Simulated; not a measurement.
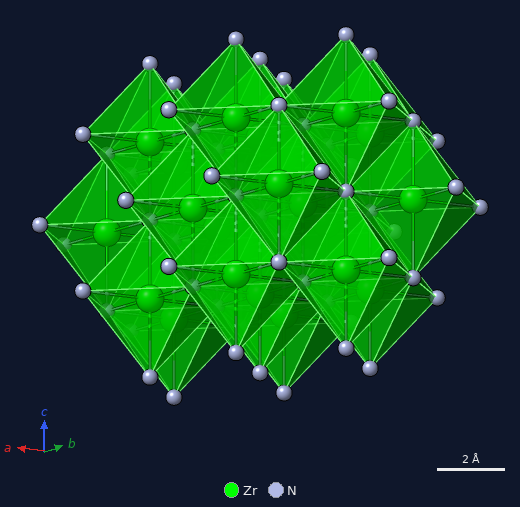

Starting structure of crystalline ZrN (a generated structure, set up in Fm-3m) (coarse preliminary run). A polyhedral model of the conventional cell (4 times the calculation's cell), repeated 1 × 2 × 1 with one cell outlined, seen from a free direction. Lengths and directions refer to the drawn axes.

Case: P → N on all its sites, cell and atoms relaxed.

All numbers below come from an electronic-structure code, DFT r2SCAN, scalar-relativistic, plane waves, PAW.

The input:
```yaml
crystal:
  lattice:
    - [0.0, 2.4137421143, 2.4137421143]
    - [2.4137421143, 0.0, 2.4137421143]
    - [2.4137421143, 2.4137421143, 0.0]
  atoms:
    - { symbol: Zr, position: [0.5, 0.5, 0.5] }
    - { symbol: "N", position: [0.0, 0.0, 0.0] }
basis:
  ecutwfc: 500
kpoints:
  mp_grid: { grid: [8, 8, 8] }
hamiltonian:
  xc: r2scan
scf:
  occupations: { method: gaussian, width: 0.1 }
output:
  forces: true
  stress: true
  eigenvalues: true
relax:
  adjacent_minimum: "off"
  f_tol: 0.05
  max_steps: 60
  cell: { stress_tol: 0.5 }
```

### What does the optimiser find from here?

The atoms keep their places relative to the cell (all moves are under 0.005 Å). The volume changes by −14.3 %, with a = b = c 4.827 → 4.586 Å (−5.0 %). Near-neighbour distances that change, for instance: Zr1–Zr1 3.414 → 3.243 Å, Zr1–N2 2.414 → 2.293 Å. The space group stays Fm-3m (No. 225). After 2 accepted moves (3 points after the start) the energy has fallen by 0.412 eV per cell of the calculation. All forces vanish by symmetry, so only the cell relaxes. The pressure goes from −28.90 to 0.25 GPa. The SCF was repeated once at an unchanged geometry on a basis and grid sized afresh for the cell, which shifted the energy by 2.4 meV per cell of the calculation at most. The run took of the order of 6 core-seconds on a shared host.

Step by step:

| step | E − E(0), meV/atom | pressure, GPa | volume, Å³/atom | note |
| --- | --- | --- | --- | --- |
| 0 | 0.00 | -28.90 | 14.063 |  |
| 1 | -207.22 | -0.84 | 12.105 |  |
| 2 | -207.34 | 0.24 | 12.055 |  |
| 3 | -206.16 | 0.25 | 12.055 | same geometry, new basis |

After the run, drawn alike:

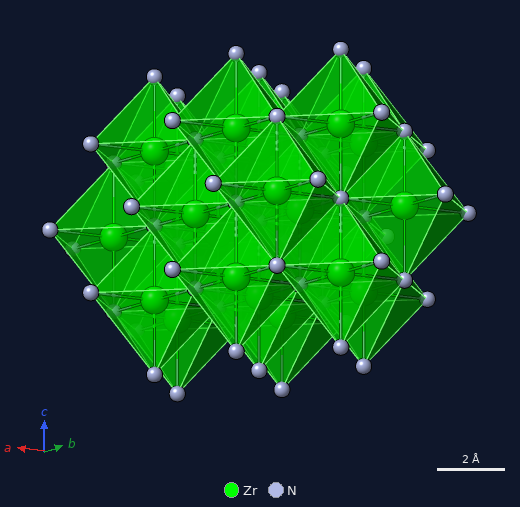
